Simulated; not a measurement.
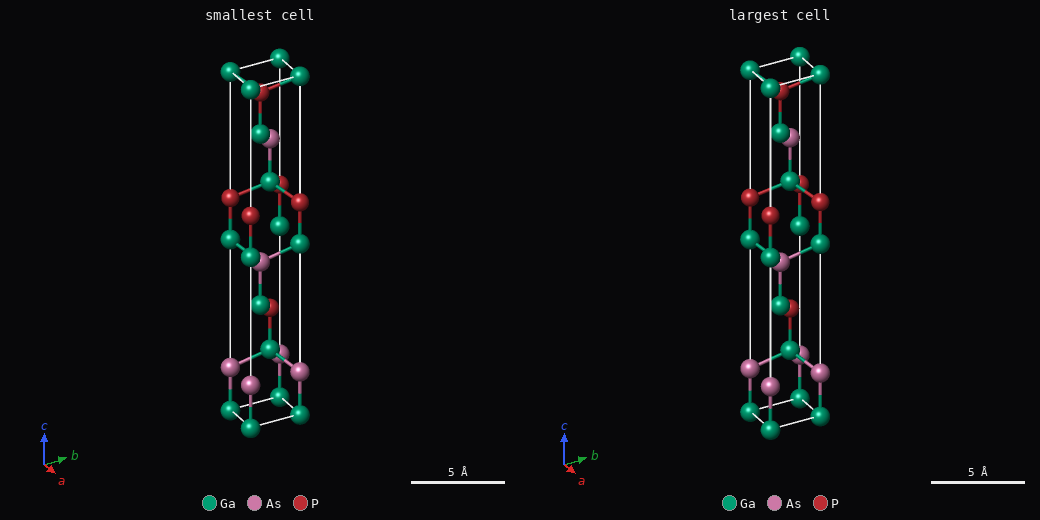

Ga₂AsP, space group R3m (No. 160), relaxed (cell and atoms, zero pressure) with four choices of dispersion term on top of PBEsol; the smallest and the largest of the relaxed conventional cells are drawn to one scale (sticks follow a distance rule). The start was a structure listed in the Materials Project. It needn't be the stable form of this composition.

Alike in all runs: unnamed code; functional PBEsol; potentials built-in PAW; cutoff 420 eV; k mesh 8 × 8 × 8 on the run's cell of 4 atoms; occupations fermi-dirac, width 0.05 eV; no spin polarisation; no spin-orbit coupling.

| level | volume (Å³/atom) | a (Å) | c (Å) | gap (eV) |
| --- | --- | --- | --- | --- |
| D4 | 20.88 | 3.894 | 19.084 | 1.09 |
| D3(BJ) | 20.75 | 3.885 | 19.042 | 1.12 |
| none | 21.34 | 3.922 | 19.222 | 0.96 |
| D3(BJ)-ATM | ? | ? | ? | ? |

**What does D3(BJ)-ATM give?**

Volume 20.82 Å³/atom; a 3.890 Å; c 19.064 Å; gap 1.10 eV. That is between D3(BJ) and D4 in volume.

**Order the levels by the relaxed volume, smallest first.**

D3(BJ) (20.75 Å³/atom), D3(BJ)-ATM (20.82 Å³/atom), D4 (20.88 Å³/atom), none (21.34 Å³/atom). Rows within a few tenths of a per cent can't be told apart.

Gaps are the least found among the computed k-points; where the band edges lie elsewhere, the true gap is smaller, at times by an eV.

Caveat: the plane-wave basis is chosen anew once the cell has moved, so the energies of steps on either side of that aren't comparable; semilocal functionals give gaps below the measured ones.

Time and hardware: 4 timed runs behind this (inputs of 4 atoms) took 35 to 39 s of wall time each, on 2 threads of Arm Neoverse V1. For example: PBEsol cell relaxation, 35 s; PBEsol+D3(BJ) cell relaxation, 38 s; PBEsol+D4 cell relaxation, 39 s. Launch command: `dft run input.yaml --threads 2 --pin off --max-ram 5632MiB --backend cpu --events-out ev --progress --plain --runs-dir out`. This isn't a like-for-like benchmark. The hosts were shared, so the times are rough. The program was a development build.
